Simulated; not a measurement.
System: TlGaSe₂.

Space group I4/mcm; not relaxed (largest force 0.5 eV/Å); the calculation finds a residual pressure of about 2 GPa at this fixed cell. Spin-orbit coupling, left out here, splits and shifts the levels of such heavy elements, by tenths of an eV up to several eV.

```xyz
16
Lattice="8.0530 0.0000 0.0000 0.0000 8.0530 0.0000 0.0000 0.0000 6.4170" Properties=species:S:1:pos:R:3 pbc="T T T"
Tl    0.0000    0.0000    1.6042
Tl    4.0265    4.0265    4.8127
Tl    4.0265    4.0265    1.6042
Tl    0.0000    0.0000    4.8127
Ga    0.0000    4.0265    1.6042
Ga    4.0265    0.0000    4.8127
Ga    4.0265    0.0000    1.6042
Ga    0.0000    4.0265    4.8127
Se    1.2643    5.2908    0.0000
Se    5.2908    1.2643    3.2085
Se    2.7622    1.2643    0.0000
Se    6.7887    5.2908    3.2085
Se    6.7887    2.7622    0.0000
Se    2.7622    6.7887    3.2085
Se    5.2908    6.7887    0.0000
Se    1.2643    2.7622    3.2085
```

These are results of an electronic-structure code, DFT r2SCAN, scalar-relativistic, plane waves, PAW, not measurements.

### Which states lie at the band edges, or at the Fermi level if it is a metal?

It is gapped, with a Kohn–Sham gap of 0.81 eV on the k-point mesh.
The top of the valence band: Se 4p (85 %) and Tl 6s (15 %) by Löwdin projection on a minimal orbital set; in space Se about 80 %, Tl about 15 % and Ga little.
The bottom of the conduction band: Tl 6p (75 %), Se 4p (10 %) and Se 4s (10 %) by Löwdin projection on a minimal orbital set; in space Tl about 65 %, Se about 30 % and Ga little.

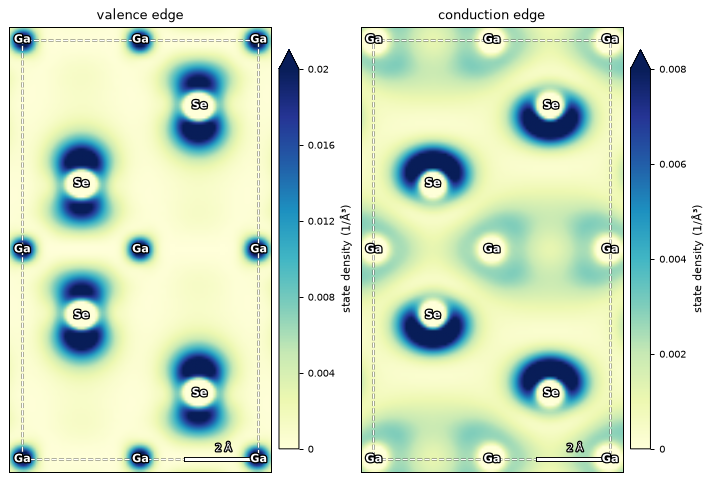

Computed densities of these states (windows −0.6 to 0.0 eV and +0.8 to +1.4 eV about the valence-band maximum) on the (11̄0) plane of the conventional cell.

In a PAW calculation such maps are meaningful between the atoms, not at the nuclei.

The run took 49 s on 2 threads of Arm Neoverse N1, with other jobs on the host, peak memory 1.1 GiB.
